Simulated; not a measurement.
SrTiO3

Input

```
crystal:
  lattice:
    - [3.9364351354, -3.9364351354, 3.9364351354]
    - [-7.8728702709, 0.0, 3.9364351354]
    - [0.0, -3.9364351354, -7.8728702709]
  atoms:
    - { symbol: Sr, position: [0.5714285714, 0.2857142857, 0.4285714286] }
    - { symbol: Sr, position: [0.8571428571, 0.4285714286, 0.1428571429] }
    - { symbol: Sr, position: [0.1428571429, 0.5714285714, 0.8571428571] }
    - { symbol: Sr, position: [0.7142857143, 0.8571428571, 0.2857142857] }
    - { symbol: Sr, position: [0.0, 1.0, 1.0] }
    - { symbol: Sr, position: [0.2857142857, 0.1428571429, 0.7142857143] }
    - { symbol: Sr, position: [0.4285714286, 0.7142857143, 0.5714285714] }
    - { symbol: Ti, position: [0.0714285714, 0.2857142857, 0.4285714286] }
    - { symbol: Ti, position: [0.3571428571, 0.4285714286, 0.1428571429] }
    - { symbol: Ti, position: [0.6428571429, 0.5714285714, 0.8571428571] }
    - { symbol: Ti, position: [0.2142857143, 0.8571428571, 0.2857142857] }
    - { symbol: Ti, position: [0.5, 1.0, 0.0] }
    - { symbol: Ti, position: [0.7857142857, 0.1428571429, 0.7142857143] }
    - { symbol: Ti, position: [0.9285714286, 0.7142857143, 0.5714285714] }
    - { symbol: O, position: [0.3571428571, 0.4285714286, 0.6428571429] }
    - { symbol: O, position: [0.6428571429, 0.5714285714, 0.3571428571] }
    - { symbol: O, position: [0.9285714286, 0.7142857143, 0.0714285714] }
    - { symbol: O, position: [0.5, 0.0, 0.5] }
    - { symbol: O, position: [0.7857142857, 0.1428571429, 0.2142857143] }
    - { symbol: O, position: [0.0714285714, 0.2857142857, 0.9285714286] }
    - { symbol: O, position: [0.2142857143, 0.8571428571, 0.7857142857] }
    - { symbol: O, position: [0.2142857143, 0.3571428571, 0.2857142857] }
    - { symbol: O, position: [0.5, 0.5, 0.0] }
    - { symbol: O, position: [0.7857142857, 0.6428571429, 0.7142857143] }
    - { symbol: O, position: [0.3571428571, 0.9285714286, 0.1428571429] }
    - { symbol: O, position: [0.6428571429, 0.0714285714, 0.8571428571] }
    - { symbol: O, position: [0.9285714286, 0.2142857143, 0.5714285714] }
    - { symbol: O, position: [0.0714285714, 0.7857142857, 0.4285714286] }
    - { symbol: O, position: [0.1428571429, 0.0714285714, 0.3571428571] }
    - { symbol: O, position: [0.4285714286, 0.2142857143, 0.0714285714] }
    - { symbol: O, position: [0.7142857143, 0.3571428571, 0.7857142857] }
    - { symbol: O, position: [0.2857142857, 0.6428571429, 0.2142857143] }
    - { symbol: O, position: [0.5714285714, 0.7857142857, 0.9285714286] }
    - { symbol: O, position: [0.8571428571, 0.9285714286, 0.6428571429] }
    - { symbol: O, position: [0.0, 0.5, 0.5] }
basis:
  ecutwfc: 420
  xc_grid: 2
kpoints:
  mp_grid: { grid: [3, 3, 3], shift: [0.0, 0.0, 0.0] }
hamiltonian:
  xc: pbe
scf:
  occupations: { method: gaussian, width: 0.02 }
output:
  forces: true
  stress: true
  eigenvalues: true
  write_density: true
  write_potential: true
  elf: true
  volumetric_format: npy
```

Launched as:

```sh
dft run input.yaml --threads 8 --pin off --max-ram 16384MiB --backend cpu --events-out ev --progress --plain --runs-dir out
```

Space group Pm-3m; a cell that goes back to a database of computed crystals (as listed there, or changed since), not necessarily the ambient phase; computed without spin polarisation.

Theory: DFT PBE, scalar-relativistic, plane waves, PAW.

What will maps of the valence pseudo-density and electron localisation function show?

Answer. Ti–O (1.97 Å): the density is about 0.68 e/Å³ at the midpoint; the ELF peaks at about 0.80 in the valence shell of O, 0.6 Å from its nucleus, and is about 0.20 at the midpoint (no localised pair shows between them).

Does the calculation make it a metal, or give it a gap?

Answer. It is gapped, with a Kohn–Sham gap of 1.9 eV at the computed k-points (the band edges may lie off the mesh, which would make the gap smaller).

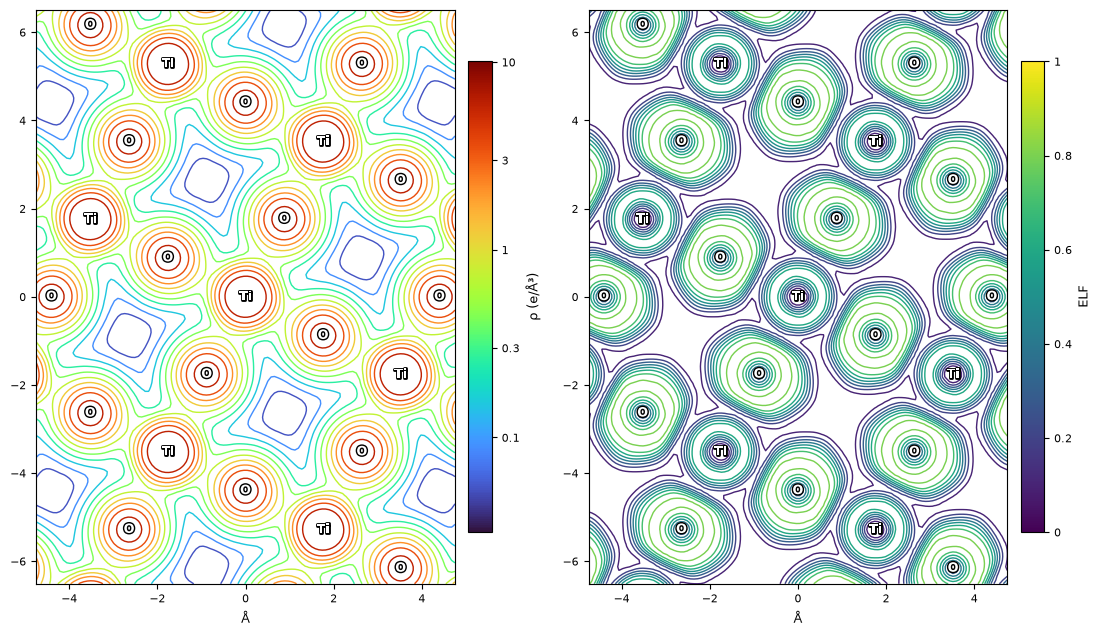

Computed valence pseudo-density and electron localisation function on the (101) plane of the calculation cell, in this order. 

The density is the valence pseudo-density of a PAW calculation; it isn't the true density close to the nuclei.

Run time: the PBE single point behind this (35 atoms in its input) took 8.1 s on 8 threads of Arm Neoverse V1, with a peak memory of 2.1 GiB. The host was shared, so the time is rough. The program was a development build.
